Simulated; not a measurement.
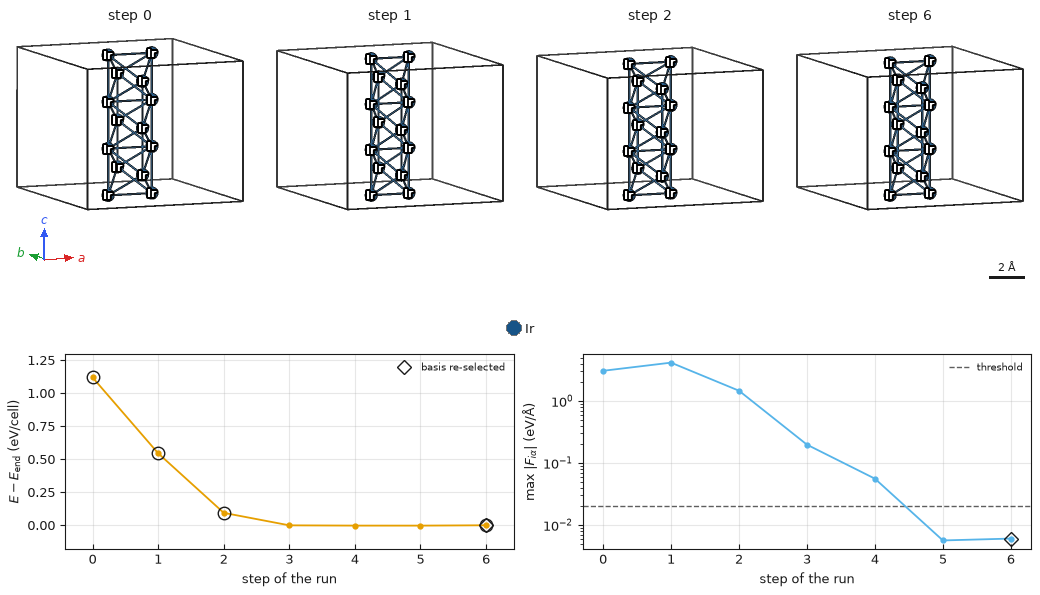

Frames of a relaxation of a wire of composition Ir, marked on the history of the run. Style: ball-and-stick. Shown: the 3 repeat of the cell, with the vacuum cut short, slightly off an axis.

Case: wire along [1 1 0], 4 atoms a period.

Method: DFT PBE, scalar-relativistic, plane waves, PAW.

The input:
```yaml
crystal:
  lattice:
    - [11.7, 0.0, 0.0]
    - [0.0, 13.2, 0.0]
    - [0.0, 0.0, 2.7369706247]
  atoms:
    - { symbol: Ir, position: [0.6169645566, 0.5, 0.0] }
    - { symbol: Ir, position: [0.5, 0.6466159461, 0.5] }
    - { symbol: Ir, position: [0.5, 0.3533840539, 0.5] }
    - { symbol: Ir, position: [0.3830354434, 0.5, 0.0] }
basis:
  ecutwfc: 420
kpoints:
  mp_grid: { grid: [1, 1, 20] }
hamiltonian:
  xc: pbe
scf:
  occupations: { method: gaussian, width: 0.05 }
output:
  forces: true
  stress: true
  eigenvalues: true
  populations: true
  write_density: true
  write_potential: true
  elf: true
  volumetric_format: npy
relax:
  adjacent_minimum: "off"
  f_tol: 0.02
  max_steps: 45
  cell: { fix: [a, b, alpha, beta, gamma], stress_tol: 0.03 }
```

Run as
```bash
dft run input.yaml --threads 4 --pin off --max-ram 11264MiB --backend cpu --events-out ev --progress --plain --runs-dir out
```

Q: Describe the path.

A: The energy falls by 1.119 eV per cell of the calculation in 5 accepted moves (6 points after the start). Largest force component: 3.1 eV/Å at the start, 0.006 eV/Å at the end. The SCF was repeated once at an unchanged geometry on a basis and grid sized afresh for the cell, which shifted the energy by 2.6 meV per cell of the calculation at most. The largest moves relative to the centre of the atoms, 0.13 Å, are those of Ir1 and Ir4. Along the periodic axis the drawn cell goes c 8.211 → 7.749 Å (−5.6 %). Some distances before and after: Ir1–Ir4 2.737 → 2.486 Å, Ir1–Ir1 2.737 → 2.583 Å, Ir1–Ir2 2.737 → 2.605 Å. Among the angles between lasting bonds that change: Ir1–Ir2–Ir4 90.0° → 87.0°, Ir1–Ir2–Ir4 60.0° → 57.0°. Energy changes below include the shifts from bases selected anew. From step 0 to 1: Ir atoms move most (0.20 Å), energy −0.574 eV per cell of the calculation. From step 1 to 2: Ir atoms move most (0.13 Å), energy −0.451 eV per cell of the calculation. From step 2 to 6: Ir atoms move most (0.06 Å), energy −94.2 meV per cell of the calculation.

Limits of the set-up: the k-point mesh may be coarse for a cell with partly filled bands.

Run time: the PBE cell relaxation behind this (4 atoms in its input) needed 29 s on 4 threads of Arm Neoverse V1, with a peak memory of 0.8 GiB. The host was shared, so the time is rough. The program was a development build.
